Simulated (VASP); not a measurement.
# A series of single points on SnTe

System: SnTe (Pm-3m, 2 atoms in the cell).
Method: Kohn-Sham DFT of a periodic cell, r2SCAN, VASP PAW PBE potentials, recommended, no spin polarisation (VASP 6.6.1).

The 7 runs differ only in the geometry, by an even scaling of the cell at fixed fractional positions. The structure derives from a Materials Project entry.

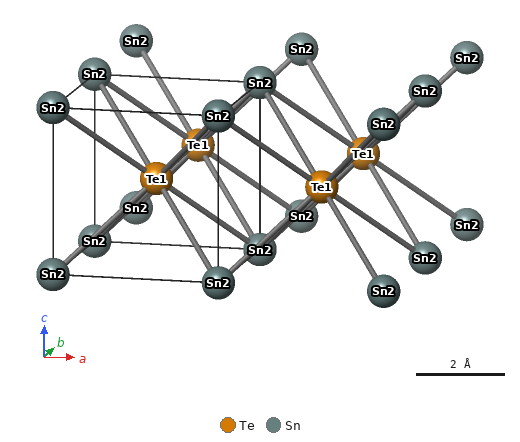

Figure 1. The structure of run 4 (ball-and-stick view of the cell of the calculation, repeated 2 × 2 × 1, seen slightly off an axis; atoms are numbered from 1 in the order of the input).

### INCAR of run 4
```
ALGO     = Normal         # electronic algorithm
EDIFF    = 1E-6           # SCF threshold, eV
ENCUT    = 520            # plane-wave cutoff, eV
ISIF     = 2              # what is computed and relaxed
ISMEAR   = -1             # smearing method
LASPH    = T              # aspherical terms in the spheres
LCHARG   = F              # write CHGCAR
LMIXTAU  = T            
LREAL    = F              # projectors in reciprocal space
LWAVE    = F              # write WAVECAR
METAGGA  = R2SCAN         # meta-GGA
NBANDS   = 17             # bands
NELM     = 100            # most SCF steps
PREC     = Accurate       # precision mode
SIGMA    = 0.05           # smearing width, eV
```

### KPOINTS of run 4
```
k-points
0
Gamma
  7 7 7
```

### POSCAR of run 4
```
SnTe
1.0
    3.9047000000      0.0000000000      0.0000000000
    0.0000000000      3.9047000000      0.0000000000
    0.0000000000      0.0000000000      3.9047000000
Te Sn
1 1
Direct
    0.5000000000      0.5000000000      0.5000000000
    0.0000000000      0.0000000000      0.0000000000
```

Command:
```bash
cat potpaw_PBE.64/Te/POTCAR potpaw_PBE.64/Sn_d/POTCAR > POTCAR
mpirun -np 1 vasp_std > vasp.out
```

Lattice vectors (Å) and fractional positions of run 4:
```
   3.904700    0.000000    0.000000
   0.000000    3.904700    0.000000
   0.000000    0.000000    3.904700
Te  0.500000  0.500000  0.500000
Sn  0.000000  0.000000  0.000000
```

Run 6 has the same physical settings and fractional positions; its lattice vectors (Å) are:
```
   3.956084    0.000000    0.000000
   0.000000    3.956084    0.000000
   0.000000    0.000000    3.956084
```

### Results, with one run withheld

| run | volume per atom (Å³) | free energy per atom, from the lowest run given (meV) | pressure (GPa) |
| --- | --- | --- | --- |
| 1 | 27.981 | 2.25 | 1.01 |
| 2 | 28.576 | 0.00 | 0.18 |
| 3 | 29.172 | 0.69 | −0.58 |
| 4 | 29.767 | 3.90 | −1.23 |
| 5 | 30.362 | 9.36 | −1.80 |
| 6 | 30.958 | ? | ? |
| 7 | 31.553 | 25.98 | −2.75 |

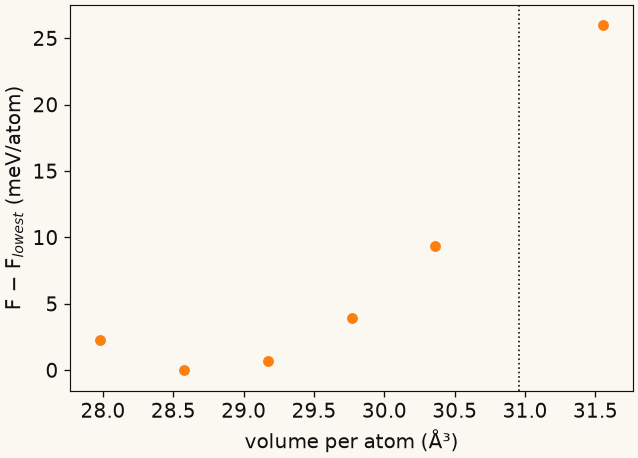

Figure 2. Free energy per atom of the runs given; the dotted line marks run 6.

Estimate the energy of run 6 from the others.

A cubic polynomial in V^(−2/3) (the Birch–Murnaghan form), fitted to the 6 runs given, misses them by at most 0.01 meV per atom. With x = V^(−2/3) − 0.10467 Å⁻², it reads F = 2.3334 − 2472.2 x + 6.2586e+05 x² + 3.6375e+06 x³ (meV per atom). At run 6 it gives 16.81 meV per atom, and the run itself gives 16.78. The slope of the fit gives a pressure −dF/dV of −2.25 GPa there, and the run prints −2.30 GPa. The two needn't agree exactly: the fit is approximate, and the printed stress carries an error of its own. The fit has its minimum at 28.727 Å³ per atom, where V d²F/dV² gives 36.5 GPa: the bulk modulus at this level, since symmetry fixes the shape and the positions.

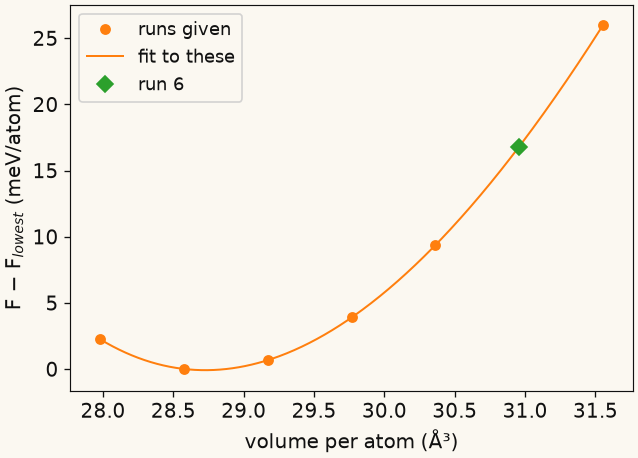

Figure 3. The fit and the withheld run.

### OSZICAR and lines of OUTCAR (run 6)
```
N       E                     dE             d eps       ncg     rms          rms(c)
DAV:   1     0.808749326972E+02    0.80875E+02   -0.10068E+04   560   0.168E+03
DAV:   2    -0.424628188177E+02   -0.12334E+03   -0.12078E+03   602   0.386E+02
DAV:   3    -0.529354681359E+02   -0.10473E+02   -0.10308E+02   716   0.100E+02
DAV:   4    -0.532052406218E+02   -0.26977E+00   -0.26922E+00   658   0.175E+01
DAV:   5    -0.532169631334E+02   -0.11723E-01   -0.11722E-01   836   0.340E+00    0.386E+00
DAV:   6    -0.499711177477E+02    0.32458E+01   -0.10281E+00   680   0.168E+01    0.306E+00
DAV:   7    -0.498884800419E+02    0.82638E-01   -0.56225E-01   614   0.786E+00    0.129E+00
DAV:   8    -0.499928531436E+02   -0.10437E+00   -0.25369E-01   664   0.264E+00    0.503E-01
DAV:   9    -0.500188534097E+02   -0.26000E-01   -0.13649E-01   572   0.364E+00    0.616E-01
DAV:  10    -0.500204275719E+02   -0.15742E-02   -0.45841E-03   704   0.519E-01    0.550E-01
DAV:  11    -0.500072685702E+02    0.13159E-01   -0.50777E-02   584   0.198E+00    0.521E-01
DAV:  12    -0.500299200828E+02   -0.22652E-01   -0.41676E-02   584   0.155E+00    0.546E-01
DAV:  13    -0.500310695121E+02   -0.11494E-02   -0.21909E-03   620   0.451E-01    0.421E-01
DAV:  14    -0.500311378688E+02   -0.68357E-04   -0.27548E-04   656   0.152E-01    0.698E-01
DAV:  15    -0.500310385805E+02    0.99288E-04   -0.40840E-04   560   0.144E-01    0.212E-01
DAV:  16    -0.500310550520E+02   -0.16472E-04   -0.17997E-04   628   0.952E-02    0.275E-02
DAV:  17    -0.500310627990E+02   -0.77470E-05   -0.37437E-05   632   0.522E-02    0.445E-02
DAV:  18    -0.500310685129E+02   -0.57139E-05   -0.49386E-05   602   0.656E-02    0.671E-03
DAV:  19    -0.500310751182E+02   -0.66053E-05   -0.96136E-06   602   0.307E-02    0.174E-03
DAV:  20    -0.500310755016E+02   -0.38333E-06   -0.76291E-07   334   0.999E-03
   1 F= -.50031076E+02 E0= -.50020920E+02  d E =-.203110E-01
[... from OUTCAR:]
  free energy    TOTEN  =       -50.03107550 eV
  energy without entropy =      -50.01076447  energy(sigma->0) =      -50.02091998
 E-fermi :   6.4868     XC(G=0): -10.2535     alpha+bet :-11.6269
  free  energy   TOTEN  =       -50.0310755016 eV
  energy  without entropy=      -50.0107644666  energy(sigma->0) =      -50.02091998
```

Wall-clock times with 2 atoms in the input: r2SCAN equation of state (6 runs), 49 to 77 s each; r2SCAN single point, 60 s. They ran on one MPI rank of AMD EPYC 9R45 (Zen 5). Each time covers all that its run computed. The hosts were shared, so the times are rough.
